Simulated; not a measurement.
## Run report: NiH, geometry relaxation

The run: geometry relaxation of NiH (2 atoms in the cell). Method and program: DFT, PBE, plane waves, PAW, no spin polarisation.

The structure derives from a Materials Project entry. Figures and captions count atoms from 1; the log counts them from 0 in places.

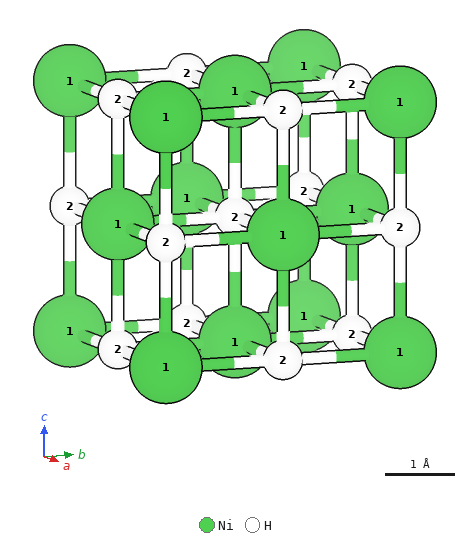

**Figure 1.** The structure as given in the input (ball-and-stick view of the cell 4 times as large as that of the calculation, set on its symmetry axes, seen slightly off an axis; atoms are numbered from 1 in the order of the input). Near neighbours in the crystal (not all of them lie inside the picture): Ni has 6 H at 1.86 Å; H has 6 Ni at 1.86 Å.

The input
```yaml
crystal:
  lattice:
    - [0.0, 1.8609933621, 1.8609933621]
    - [1.8609933621, 0.0, 1.8609933621]
    - [1.8609933621, 1.8609933621, 0.0]
  atoms:
    - { symbol: Ni, position: [0.0, 0.0, 0.0] }
    - { symbol: H, position: [0.5, 0.5, 0.5] }
basis:
  ecutwfc: 420
kpoints:
  mp_grid: { grid: [8, 8, 8] }
hamiltonian:
  xc: pbe
scf:
  occupations: { method: gaussian, width: 0.1 }
output:
  forces: true
  stress: true
  eigenvalues: true
  write_density: true
  write_potential: true
  elf: true
  volumetric_format: npy
relax:
  adjacent_minimum: "off"
  f_tol: 0.005
  max_steps: 80
  cell: { stress_tol: 0.05 }
```

Hardware: 1 thread of Arm Neoverse V2, 128 GiB of memory available, shared host.

Command:
```bash
dft run input.yaml --threads 1 --pin off --max-ram 2560MiB --backend cpu --events-out ev --progress --plain --runs-dir out
```

Output
```
Engine: dft, aarch64-unknown-linux-gnu
Pseudopotentials: kind: paw
Pseudopotential: Ni, paw, valence charge 18, recommended cutoff 420 eV (normal), Ni.paw
Pseudopotential: H, paw, valence charge 1, recommended cutoff 420 eV (normal), H.paw
Functional definition: PBE
  parameter kappa = 0.804
  parameter beta = 0.06672455060314922
  exchange = pbe_x(kappa = kappa, mu = beta*pi^2/3)
  correlation = pbe_c(beta = beta)
Crystal: 2 atoms, lattice volume = 12.890 Å³
Basis set: ecut = 420 eV, 259 PW (Γ), exchange–correlation on 36×36×36 points (8 copies of the dense FFT grid, shifted against one another)
Bands: 14, of which v1, the nominal top of the filled ones, is band 10 counted from 1 (9 counted from 0)
Symmetry: 48 space group operations
Space group: Fm-3m (ITA 225), of the structure as read, at distance tolerance 2.3e-5 Å
k-points: 29 of 512
Non-local potential: Ni, projectors of the file, l = 0: 3, l = 1: 2, l = 2: 3, l = 3: 1
Non-local potential: H, projectors of the file, l = 0: 2, l = 1: 1
PAW form: soft (Blöchl's): semilocal exchange-correlation on the pseudo side does not see the compensation charge
PAW one-centre angular grid: Ni, 590 points (default); XC on 64 Gauss nodes
PAW one-centre angular grid: H, 110 points (default); XC on 64 Gauss nodes
Initial density: superposition of atomic densities (neutral atoms: chi_scale 0, normalization atom), corrected by the library's trained network
Initial wavefunctions: pseudopotential atomic-orbital guess
Functional: x = pbe(κ = 0.804, μ = 0.2195149727645171), c = pbe(β = 0.06672455060314922)
SCF iter   1: F=—  HF=-5855.657613 eV  |F-HF|=—  |Δ(HF+E_count)|=         —  Δρ=7.20e-3  dr2=4.24e-3  ethr=1.77e-3  ⟨swp⟩=4.9  Hψ=1970  notcnv=0
preconditioner: auto → none  [metal: Δε(μ)=0.024 eV  Ē_g=14.074 eV  σ=0.100 eV  W_gap=0.13  n_scr=0 (ndim 8)  ℏωp=34.3 eV  f_vac=0.000  D(μ)=1.32/eV (n_scr^D=14)]
SCF iter   2: F=—  HF=-5855.657491 eV  |F-HF|=—  |Δ(HF+E_count)|=   1.22e-4  Δρ=1.65e-3  dr2=1.67e-4  ethr=2.23e-5  ⟨swp⟩=1.2  Hψ=669  notcnv=0
SCF iter   3: F=—  HF=-5855.657613 eV  |F-HF|=—  |Δ(HF+E_count)|=   1.22e-4  Δρ=6.72e-4  dr2=3.22e-5  ethr=8.79e-7  ⟨swp⟩=2.2  Hψ=644  notcnv=0
SCF iter   4: F=—  HF=-5855.657628 eV  |F-HF|=—  |Δ(HF+E_count)|=   1.50e-5  Δρ=6.53e-5  dr2=1.12e-7  ethr=1.70e-7  ⟨swp⟩=1.8  Hψ=504  notcnv=0
iter 5 did not close the SCF: its close was put off for the readings that it lacked (scf_convergence_deferred on its scf_iter line)
SCF iter   5: F=-5855.657628 eV  HF=-5855.657628 eV  |F-HF|=2.05e-8  |Δ(HF+E_count)|=   4.86e-7  Δρ=1.79e-5  dr2=1.98e-8  ethr=5.91e-10  ⟨swp⟩=2.1  Hψ=631  notcnv=0
SCF iter   6: F=-5855.657628 eV  HF=-5855.657628 eV  |F-HF|=2.62e-10  |Δ(HF+E_count)|=   3.33e-9  Δρ=1.99e-6  dr2=2.26e-10  ethr=1.04e-10  ⟨swp⟩=6.3  Hψ=2223  notcnv=0
SCF 1 converged in 6 iterations: F = -5855.657628 eV  dr2 = 2.26e-10
  greatest PAW one-centre occupation: 1.001 electrons in one spin orbital (limit 2), on the Ni atom at site 0 (counted from 0), in its partial waves of l = 1
relax step   1: F+E_penalty+E_count = -5855.65762825 eV  Δ(F+E_penalty+E_count) = +0.000e0 eV  max|allowed force component| = 3.287e-31 eV/Å  Δτ_max = 0.0000 Å  P = +0.286 GPa  Ω = 12.890 Å³  (6 SCF iters, dr2 threshold 1.00e-7 eV, accepted)
Crystal: 2 atoms, lattice volume = 12.902 Å³
Initial density: handed on by an earlier stage of this run
Initial wavefunctions: those handed on with the density
iter 1 solved again at ethr=4.69e-9 eV; its pass at ethr=3.10e-3 eV (dr2=8.92e-7 eV) is discarded
SCF iter   1: F=—  HF=-5855.657629 eV  |F-HF|=—  |Δ(HF+E_count)|=         —  Δρ=1.08e-4  dr2=9.74e-7  ethr=4.69e-9  ⟨swp⟩=2.0  Hψ=2456  notcnv=0
preconditioner: auto → none  [metal: Δε(μ)=0.025 eV  Ē_g=14.038 eV  σ=0.100 eV  W_gap=0.14  n_scr=0 (ndim 8)  ℏωp=34.3 eV  f_vac=0.000  D(μ)=1.32/eV (n_scr^D=14)]
iter 2 did not close the SCF: its close was put off for the readings that it lacked (scf_convergence_deferred on its scf_iter line)
SCF iter   2: F=-5855.657627 eV  HF=-5855.657627 eV  |F-HF|=5.66e-8  |Δ(HF+E_count)|=   1.96e-6  Δρ=2.96e-5  dr2=8.13e-8  ethr=4.69e-9  ⟨swp⟩=1.2  Hψ=420  notcnv=0
iter 3 did not close the SCF: its close was put off for the readings that it lacked (scf_convergence_deferred on its scf_iter line)
SCF iter   3: F=-5855.657627 eV  HF=-5855.657627 eV  |F-HF|=4.24e-9  |Δ(HF+E_count)|=   2.80e-8  Δρ=8.72e-6  dr2=5.98e-9  ethr=4.28e-10  ⟨swp⟩=1.0  Hψ=412  notcnv=0
iter 4 did not close the SCF: its close was put off for the readings that it lacked (scf_convergence_deferred on its scf_iter line)
SCF iter   4: F=-5855.657627 eV  HF=-5855.657627 eV  |F-HF|=4.55e-12  |Δ(HF+E_count)|=   1.28e-9  Δρ=1.39e-6  dr2=1.12e-10  ethr=3.15e-11  ⟨swp⟩=1.8  Hψ=495  notcnv=0
iter 5 did not close the SCF: its close was put off for the readings that it lacked (scf_convergence_deferred on its scf_iter line)
SCF iter   5: F=-5855.657627 eV  HF=-5855.657627 eV  |F-HF|=1.82e-12  |Δ(HF+E_count)|=  1.91e-11  Δρ=1.27e-7  dr2=9.24e-13  ethr=1.00e-12  ⟨swp⟩=1.5  Hψ=468  notcnv=0
SCF iter   6: F=-5855.657627 eV  HF=-5855.657627 eV  |F-HF|=1.82e-12  |Δ(HF+E_count)|=  9.09e-13  Δρ=7.28e-9  dr2=2.38e-15  ethr=1.00e-12  ⟨swp⟩=3.8  Hψ=1595  notcnv=0
SCF 2 converged in 6 iterations: F = -5855.657627 eV  dr2 = 2.38e-15
relax step   2: F+E_penalty+E_count = -5855.65762689 eV  Δ(F+E_penalty+E_count) = +1.361e-6 eV  max|allowed force component| = 2.136e-31 eV/Å  Δτ_max = 0.0000 Å  P = +0.109 GPa  Ω = 12.902 Å³  energy of the carried Pulay correction = -1.560e-5 eV  (6 SCF iters, dr2 threshold 2.00e-7 eV, accepted)
Crystal: 2 atoms, lattice volume = 12.909 Å³
iter 1 solved again at ethr=1.85e-9 eV; its pass at ethr=3.10e-3 eV (dr2=3.52e-7 eV) is discarded
SCF iter   1: F=—  HF=-5855.657622 eV  |F-HF|=—  |Δ(HF+E_count)|=         —  Δρ=6.77e-5  dr2=3.83e-7  ethr=1.85e-9  ⟨swp⟩=2.0  Hψ=2455  notcnv=0
preconditioner: auto → none  [metal: Δε(μ)=0.025 eV  Ē_g=14.032 eV  σ=0.100 eV  W_gap=0.14  n_scr=0 (ndim 8)  ℏωp=34.3 eV  f_vac=0.000  D(μ)=1.32/eV (n_scr^D=14)]
SCF iter   2: F=—  HF=-5855.657620 eV  |F-HF|=—  |Δ(HF+E_count)|=   1.84e-6  Δρ=1.84e-5  dr2=3.13e-8  ethr=1.85e-9  ⟨swp⟩=1.2  Hψ=424  notcnv=0
iter 3 did not close the SCF: its close was put off for the readings that it lacked (scf_convergence_deferred on its scf_iter line)
SCF iter   3: F=-5855.657620 eV  HF=-5855.657620 eV  |F-HF|=1.63e-9  |Δ(HF+E_count)|=   1.07e-8  Δρ=5.45e-6  dr2=2.34e-9  ethr=1.64e-10  ⟨swp⟩=1.0  Hψ=412  notcnv=0
iter 4 did not close the SCF: its close was put off for the readings that it lacked (scf_convergence_deferred on its scf_iter line)
SCF iter   4: F=-5855.657620 eV  HF=-5855.657620 eV  |F-HF|=1.82e-12  |Δ(HF+E_count)|=  5.08e-10  Δρ=8.55e-7  dr2=4.22e-11  ethr=1.23e-11  ⟨swp⟩=1.7  Hψ=485  notcnv=0
iter 5 did not close the SCF: its close was put off for the readings that it lacked (scf_convergence_deferred on its scf_iter line)
SCF iter   5: F=-5855.657620 eV  HF=-5855.657620 eV  |F-HF|=1.82e-12  |Δ(HF+E_count)|=  9.09e-12  Δρ=7.95e-8  dr2=3.70e-13  ethr=1.00e-12  ⟨swp⟩=1.0  Hψ=406  notcnv=0
SCF iter   6: F=-5855.657620 eV  HF=-5855.657620 eV  |F-HF|=0.00e0  |Δ(HF+E_count)|=    0.00e0  Δρ=6.63e-9  dr2=2.35e-15  ethr=1.00e-12  ⟨swp⟩=3.5  Hψ=1528  notcnv=0
SCF 3 converged in 6 iterations: F = -5855.657620 eV  dr2 = 2.35e-15
relax step   3: F+E_penalty+E_count = -5855.65761968 eV  Δ(F+E_penalty+E_count) = +7.209e-6 eV  max|allowed force component| = 2.136e-31 eV/Å  Δτ_max = 0.0000 Å  P = +0.000 GPa  Ω = 12.909 Å³  energy of the carried Pulay correction = -2.525e-5 eV  (6 SCF iters, accepted)
Initial wavefunctions: pseudopotential atomic-orbital guess (no wavefunctions were taken with the density)
iter 1 solved again at ethr=7.12e-8 eV; its pass at ethr=3.10e-3 eV (dr2=1.35e-5 eV) is discarded
SCF iter   1: F=—  HF=-5855.657636 eV  |F-HF|=—  |Δ(HF+E_count)|=         —  Δρ=3.43e-6  dr2=2.06e-10  ethr=7.12e-8  ⟨swp⟩=3.2  Hψ=3079  notcnv=0
eigensolver tolerance schedule: the retry pair's looser diagonalisation over-reported the residual by 65741.21 of it (diagonalisation noise at an unbounded share of the residual, at the tolerance the schedule requests for it); recorded, not acted on — ethr = c·dr2/N_el stays at c = 1.0e-1
SCF iter   2: F=—  HF=-5855.657634 eV  |F-HF|=—  |Δ(HF+E_count)|=   1.66e-6  Δρ=1.75e-6  dr2=4.53e-11  ethr=1.08e-12  ⟨swp⟩=2.9  Hψ=803  notcnv=0
iter 3 did not close the SCF: its close was put off for the readings that it lacked (scf_convergence_deferred on its scf_iter line)
SCF iter   3: F=-5855.657634 eV  HF=-5855.657634 eV  |F-HF|=1.00e-11  |Δ(HF+E_count)|=  1.92e-10  Δρ=4.23e-7  dr2=9.33e-12  ethr=1.00e-12  ⟨swp⟩=2.0  Hψ=569  notcnv=0
iter 4 did not close the SCF: its close was put off for the readings that it lacked (scf_convergence_deferred on its scf_iter line)
SCF iter   4: F=-5855.657634 eV  HF=-5855.657634 eV  |F-HF|=0.00e0  |Δ(HF+E_count)|=  9.09e-13  Δρ=1.21e-7  dr2=3.38e-13  ethr=1.00e-12  ⟨swp⟩=1.0  Hψ=406  notcnv=0
iter 5 did not close the SCF: its close was put off for the readings that it lacked (scf_convergence_deferred on its scf_iter line)
SCF iter   5: F=-5855.657634 eV  HF=-5855.657634 eV  |F-HF|=9.09e-13  |Δ(HF+E_count)|=  2.73e-12  Δρ=3.28e-8  dr2=7.64e-14  ethr=1.00e-12  ⟨swp⟩=1.0  Hψ=406  notcnv=0
iter 6 did not close the SCF: its close was put off for the readings that it lacked (scf_convergence_deferred on its scf_iter line)
SCF iter   6: F=-5855.657634 eV  HF=-5855.657634 eV  |F-HF|=9.09e-13  |Δ(HF+E_count)|=  1.82e-12  Δρ=1.12e-8  dr2=8.59e-15  ethr=1.00e-12  ⟨swp⟩=1.0  Hψ=406  notcnv=0
SCF iter   7: F=-5855.657634 eV  HF=-5855.657634 eV  |F-HF|=0.00e0  |Δ(HF+E_count)|=  9.09e-13  Δρ=2.55e-9  dr2=4.54e-16  ethr=1.00e-12  ⟨swp⟩=2.1  Hψ=1212  notcnv=0
SCF 4 converged in 7 iterations: F = -5855.657634 eV  dr2 = 4.54e-16
relax step   4: F+E_penalty+E_count = -5855.65763388 eV  Δ(F+E_penalty+E_count) = -1.420e-5 eV  max|allowed force component| = 2.054e-31 eV/Å  Δτ_max = 0.0000 Å  P = +0.001 GPa  Ω = 12.909 Å³  stress off target by 1.44e-3 GPa  SCF on the basis re-selected at this cell (its energy is not comparable with the rows above)  (7 SCF iters)
```

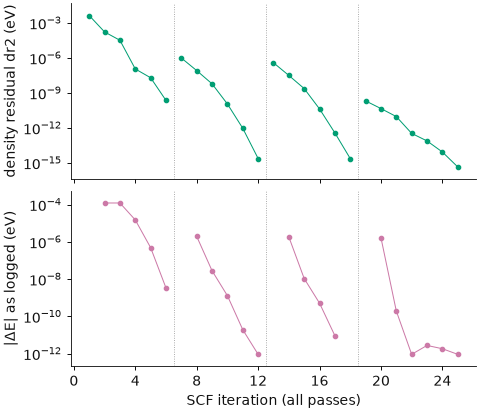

**Figure 2.** Convergence of the self-consistent field: density residual dr2 and size of the energy change against the SCF iteration. The dotted lines part the SCF passes of the relaxation: geometry steps, rejected trials and re-solves on a re-selected basis. The passes take 6, 6, 6 and 7 iterations.

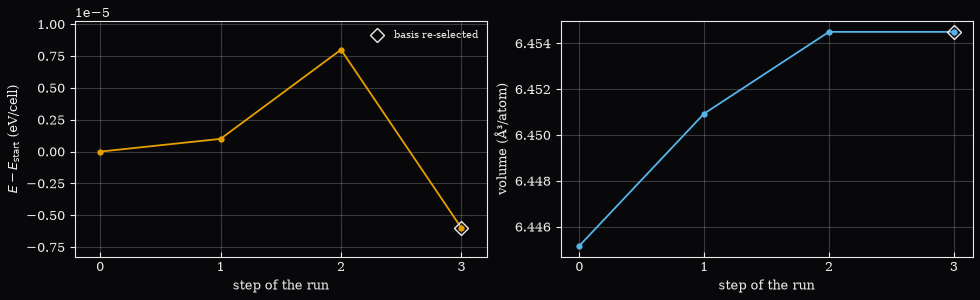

**Figure 3.** Progress of the relaxation, step by step (the first geometry is step 0 here and step 1 in the log). No atom moves by more than 0.005 Å relative to the cell. The volume changes by +0.1 %, with a = b = c 3.722 → 3.724 Å (0.0 %). The space group stays Fm-3m (No. 225). The energy rises by next to nothing (0.0 meV per cell of the calculation) in 2 geometry steps. All forces vanish by symmetry, so only the cell relaxes. The pressure goes from 0.29 to 0.00 GPa. A last SCF at the same geometry on a re-selected plane-wave basis shifts the energy by next to nothing (0.0 meV per cell of the calculation).

```
basis re-selected at this cell: Δ(F+E_penalty+E_count) = -1.420e-5 eV, ΔP = +0.001 GPa vs the last step (what re-selecting the basis moved, of the pressure what is left beyond the Pulay correction that the steps carried, after the strain that the cell walked since its last selection, with what the two solves' SCF thresholds leave and, on support functions, any second-order correction that the steps lacked; it is no measure of the basis error at this ecutwfc). This SCF's stress stands 1.44e-3 GPa from its target on what of the cell is left free (relax.cell.stress_tol is 5.00e-2 GPa) and its largest allowed force component is 2.05e-31 eV/Å (relax.f_tol is 5.00e-3 eV/Å): within both
SCF converged after 7 iterations
Free energy (F): -5855.657634 eV
Harris-Foulkes:  -5855.657634 eV  (|F-HF|=0.00e0)
Internal energy: -5855.651055 eV  (E = F + TS)
E sigma→0 (E₀):  -5855.654344 eV
Entropy (-TS):   -0.006579 eV (-3.290 meV/atom)
Fermi energy:    16.701062 eV
--- Per-component energies (eV) ---
  E_band       = -302.426774
  E_kinetic    = 298.165931
  E_local      = -3633.896050  (includes V_loc(G=0)·N_el)
  E_nonlocal   = 642.658700
  E_hartree    = 1523.503302
  E_xc         = -93.990297
  E_vxc        = -121.326680  (∫ρ·V_xc dr)
  E_paw        = -1635.215318  (= ΣΔE_a)
  E_vpaw       = -535.035060  (= ΣTr[D̂ρ^β])
  E_aug_tail   = -0.000220  (compensation charges beyond the density's cutoff)
  E_ewald      = -2956.877103
  E_smearing   = -0.006579  (= −TS)
  E_closure    = -0.000000  (closes the sum)
  Σ components = -5855.657634   (vs F -5855.657634, Δ=0.00e0)
--- Forces (eV/Å), atoms counted from 1 ---
  atom   1  Ni    -0.00000000     0.00000000    -0.00000000
  atom   2  H      0.00000000    -0.00000000     0.00000000
  max |Σ_I F_I| component: 2.47e-31 eV/Å
--- Stress (GPa, compression-positive) ---
        0.001444       0.000000       0.000000
        0.000000       0.001444       0.000000
        0.000000       0.000000       0.001444
  P = ⅓ Tr σ = 0.0014 GPa (0.014 kbar)
--- Band table (eV; the first three rows and the last of 29) ---
  k-point 0: bands = ["-86.3866", "-46.7419", "-46.7419", "-46.7419", "4.3857", "14.6534", "14.6534", "14.6534", "15.4743", "15.4743", "31.0040", "37.4833", "37.4833", "37.4833"]
  k-point 1: bands = ["-86.3842", "-46.7604", "-46.7445", "-46.7445", "4.8869", "14.4922", "14.7488", "14.7488", "15.4251", "15.4251", "28.7917", "34.8652", "37.0982", "37.0982"]
  k-point 2: bands = ["-86.3785", "-46.8049", "-46.7509", "-46.7509", "6.3260", "14.0134", "14.7386", "14.7386", "15.5755", "15.5755", "24.8512", "31.9049", "36.6316", "36.6316"]
  k-point 28: bands = ["-86.3651", "-46.8241", "-46.8241", "-46.7901", "9.8792", "13.8438", "13.8438", "15.2526", "16.3773", "19.6912", "21.9136", "21.9136", "24.2389", "38.7942"]
--- Relaxed structure (3 steps of the walk, 3 accepted, 1 SCFs on fresh bases) ---
  F+E_penalty+E_count = -5855.65763388 eV   max|allowed force component| = 2.054e-31 eV/Å   (the final SCF, on the basis selected at the relaxed cell)
  cell:  # Å, volume = 12.9090 Å³
    - [-4.58583482960603e-34, 1.8618908645435355, 1.8618908645435355]
    - [1.8618908645435355, -4.776911280839615e-35, 1.8618908645435355]
    - [1.8618908645435355, 1.8618908645435355, -6.0826003642691095e-34]
  atoms:
    - { symbol: Ni, position: [6.400708530686995e-37, -6.063829134335411e-37, -6.063829134333572e-37] }
    - { symbol: H, position: [0.5, 0.5, 0.5] }
```

Trajectory as extended XYZ (Å, eV, eV/Å), 4 frames, from step=1 to step=4
```
2
Lattice="0.0000 1.8610 1.8610 1.8610 0.0000 1.8610 1.8610 1.8610 0.0000" Properties=species:S:1:pos:R:3:forces:R:3 step=1 energy=-5855.65763 pressure_GPa=0.29
Ni    0.0000    0.0000    0.0000    0.0000   0.0000   0.0000
H     1.8610    1.8610    1.8610    0.0000   0.0000   0.0000
2
Lattice="0.0000 1.8615 1.8615 1.8615 0.0000 1.8615 1.8615 1.8615 0.0000" Properties=species:S:1:pos:R:3:forces:R:3 step=2 energy=-5855.65763 pressure_GPa=0.11
Ni    0.0000    0.0000    0.0000    0.0000   0.0000   0.0000
H     1.8615    1.8615    1.8615    0.0000   0.0000   0.0000
2
Lattice="0.0000 1.8619 1.8619 1.8619 0.0000 1.8619 1.8619 1.8619 0.0000" Properties=species:S:1:pos:R:3:forces:R:3 step=3 energy=-5855.65762 pressure_GPa=0.00
Ni    0.0000    0.0000    0.0000    0.0000   0.0000   0.0000
H     1.8619    1.8619    1.8619    0.0000   0.0000   0.0000
2
Lattice="0.0000 1.8619 1.8619 1.8619 0.0000 1.8619 1.8619 1.8619 0.0000" Properties=species:S:1:pos:R:3:forces:R:3 step=4 energy=-5855.65763 pressure_GPa=0.00
Ni    0.0000    0.0000    0.0000    0.0000   0.0000   0.0000
H     1.8619    1.8619    1.8619    0.0000   0.0000   0.0000
```

Results in brief

- outcome: converged
- space group (tolerance 0.01 Å): Fm-3m (225)
- electrons treated: 19
- free energy: −5855.6576 eV
- Fermi energy: 16.701 eV
- gap on the k-point mesh: none (metallic)
- pressure: 0.00 GPa
- final volume: 12.91 Å³
- largest force (length of the vector) at the end: under 0.001 eV/Å
- final cell: a = 2.633 Å, b = 2.633 Å, c = 2.633 Å, α = 60.00°, β = 60.00°, γ = 60.00°
- wall time: 2.5 s
- peak memory: 0.27 GiB

These settings are looser than, or depart from, a standard set-up, so the numbers are not reference values for this system. The run has no spin polarisation, so a magnetic state may lie lower.
